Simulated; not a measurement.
Consider ScAl7Ga8P16 (cell charge −1, with a compensating background) (cell with a defect).

```
CELL_PARAMETERS angstrom
0.00000 -7.79215 5.50200
0.00000 7.79215 5.50200
-7.79215 0.00000 -5.50200
ATOMIC_POSITIONS crystal
Sc 0.50022 0.24893 0.24973
Al 0.24930 0.50172 0.24975
Al 0.75302 0.99803 0.24976
Al 0.00028 0.74898 0.24975
Al 0.75128 0.49999 0.75348
Al 0.00027 0.24897 0.74975
Al 0.50026 0.74896 0.74973
Al 0.24757 0.99628 0.74603
Ga 0.49993 0.99738 0.50269
Ga 0.24860 0.24866 0.50267
Ga 0.75193 0.75357 0.50105
Ga 0.00482 0.50067 0.50107
Ga 0.75352 0.24936 0.99846
Ga 0.99567 0.99575 0.99684
Ga 0.50062 0.50229 0.99848
Ga 0.24701 0.74444 0.99684
P 0.23661 0.98536 0.98520
P 0.00337 0.24987 0.99903
P 0.50114 0.75214 0.99904
P 0.75219 0.50094 0.00226
P 0.50117 0.24992 0.51429
P 0.75184 0.00284 0.50047
P 0.25409 0.50058 0.50046
P 0.99970 0.74843 0.49725
P 0.76387 0.24811 0.24977
P 0.49938 0.51257 0.24976
P 0.00086 0.99706 0.24976
P 0.24837 0.74959 0.24977
P 0.99716 0.49514 0.74750
P 0.24870 0.24815 0.75202
P 0.74643 0.74587 0.74749
P 0.49942 0.99740 0.75202
```

The program warned that a starting moment wasn't kept; spin-polarised, but the moments vanished.

These are results of DFT PBE, scalar-relativistic, plane waves, PAW, not measurements.

**What will maps of the valence pseudo-density and electron localisation function show?**

Al–P (2.37 Å): ρ at the midpoint is about 0.53 e/Å³; the ELF peaks at about 0.95 between the atoms.
Ga–P (2.39 Å): the density is about 0.5 e/Å³ at the midpoint; the ELF peaks at about 0.90 in the valence shell of P, 0.7 Å from its nucleus, and is about 0.75 at the midpoint.
Sc–P (2.52 Å): ρ at the midpoint is about 0.44 e/Å³; the ELF peaks at about 0.95 in the valence shell of P, 0.8 Å from its nucleus, and is about 0.60 at the midpoint.

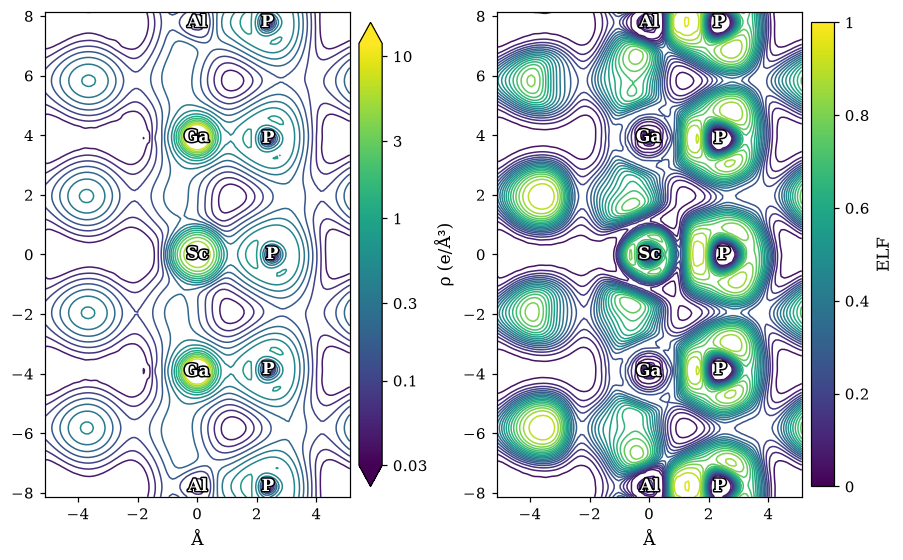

Computed valence pseudo-density and electron localisation function on the (011) plane of the calculation cell, in this order. 

Run time: the PBE relaxation behind this (32 atoms in its input) took 1.7 min of wall time on 4 threads of Intel Xeon Platinum 8488C (Sapphire Rapids), with a peak memory of 2.3 GiB. Launch command: `dft run input.yaml --threads 4 --pin off --max-ram 10240MiB --backend cpu --events-out ev --progress --plain --runs-dir out`. The host was shared with other jobs. The program was a development build.
